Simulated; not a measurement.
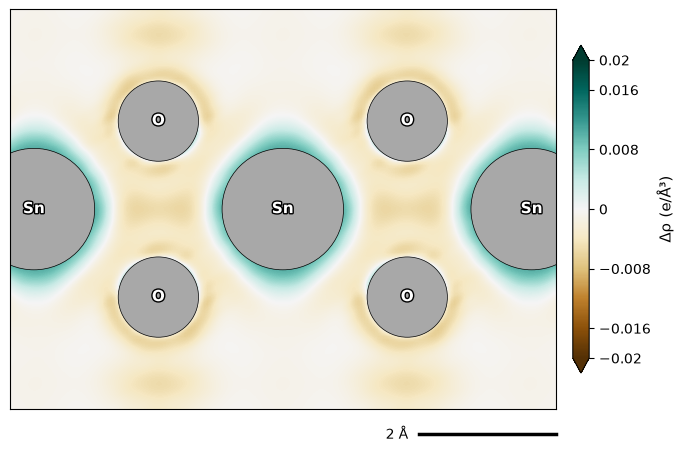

SnO₂. Difference of the valence pseudo-densities of two functionals at the same geometry, on the (101̄) plane of the calculation cell: B3LYP less HSE06.

Space group Fm-3m; a cell that goes back to a database of computed crystals (as listed there, or changed since), not necessarily the ambient phase.

Both computed with an electronic-structure code (plane waves, PAW), on the same k-point mesh. Grey discs cover the atomic cores.

```yaml
crystal:
  lattice:
    - [0.00000, 2.57415, 2.57415]
    - [2.57415, 0.00000, 2.57415]
    - [2.57415, 2.57415, 0.00000]
  atoms:
    - { symbol: Sn, position: [0.00000, 0.00000, 0.00000] }
    - { symbol: O, position: [0.75000, 0.75000, 0.75000] }
    - { symbol: O, position: [0.25000, 0.25000, 0.25000] }
```

What does the difference map show?

Answer. Against HSE06, B3LYP gives more density around Sn (+0.005 e/Å³ on average at 1.0 Å from the nucleus) and less density around O (−0.005 e/Å³ on average at 0.7 Å from the nucleus).

Wall time of the runs with 3 atoms in the input: B3LYP single point, 10 s; HSE06 band structure, 2 min. They ran on 2 threads of Arm Neoverse V1. Each time covers all that its run computed. The hosts were shared, so the times are rough. The program was a development build.
